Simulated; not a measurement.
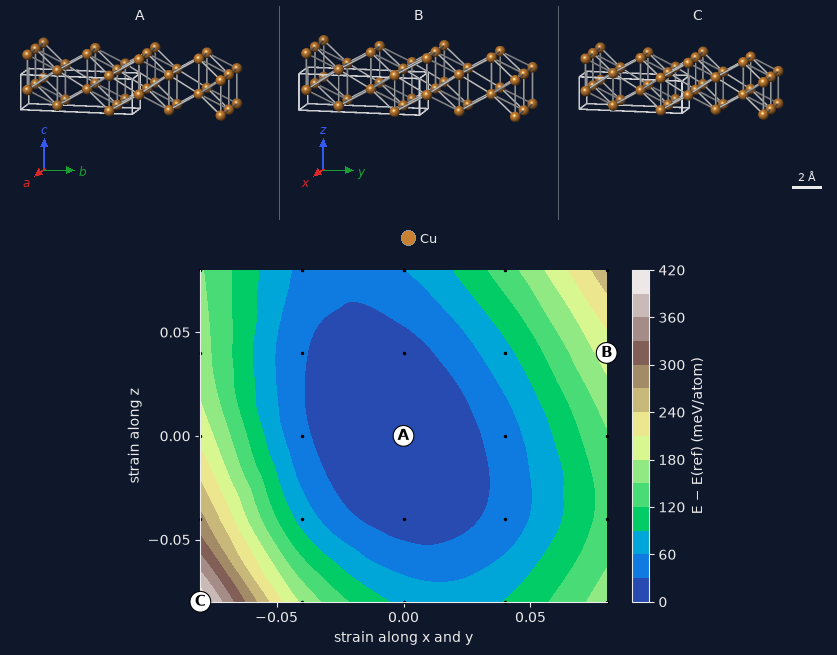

Energy scan for solid Cu (Cmcm), in which the cell is strained equally along x and y and separately along z, with the atoms kept at their fractional coordinates. x, y and z are the Cartesian axes of the input. The map is interpolated between the computed points (dots). The lettered frames are marked on it. Style: ball-and-stick. Shown: the conventional cell (2 times the calculation's cell), repeated 1 × 1 × 1 with one cell outlined, repeated 2 × 2 × 2 with one cell outlined, slightly off an axis. Lengths and directions refer to the drawn axes.

Computed with DFT PBEsol, scalar-relativistic, plane waves, PAW. (plane-wave cutoff 420 eV; k-point mesh 20 × 20 × 20; occupations gaussian; smearing width 0.15 eV; no spin polarisation). Energies (free energies at the smearing named) are counted from the cell as listed in its source, which wasn't relaxed.

### Describe the energy landscape.

In pairs of (strain along x and y; strain along z): the lowest computed point lies at (0.000, 0.000) (0 meV/atom), the highest at (−0.080, −0.080) (414 meV/atom). The valley is tilted: raising the in-plane strain is made harder by raising the strain along z. Over the ranges scanned the energy rises more along the first axis, the in-plane strain. The pressure runs from −20.1 GPa at (0.080, 0.080) to 66.4 GPa at (−0.080, −0.080). The frames lie at A (0.000, 0.000): 0 meV/atom, B (0.080, 0.040): 193 meV/atom, C (−0.080, −0.080): 414 meV/atom.

The computed points:

Rows: strain along x and y; columns: strain along z; values in meV/atom.

```tsv
	−0.080	−0.040	0.000	0.040	0.080
−0.080	414	278	201	164	153
−0.040	175	79	38	34	53
0.000	83	15	0	18	59
0.040	91	43	46	81	136
0.080	165	132	147	193	259
```

Run times: 25 of the runs behind this (PBEsol single point; inputs of 2 atoms) took 23 to 53 s of wall time each (median 35 s), on one thread of Intel Xeon at 2.7 GHz. Launch command: `dft run input.yaml --threads 1 --pin off --max-ram 2560MiB --backend cpu --events-out ev --progress --plain --runs-dir out`. The hosts were shared, and the program was a development build.
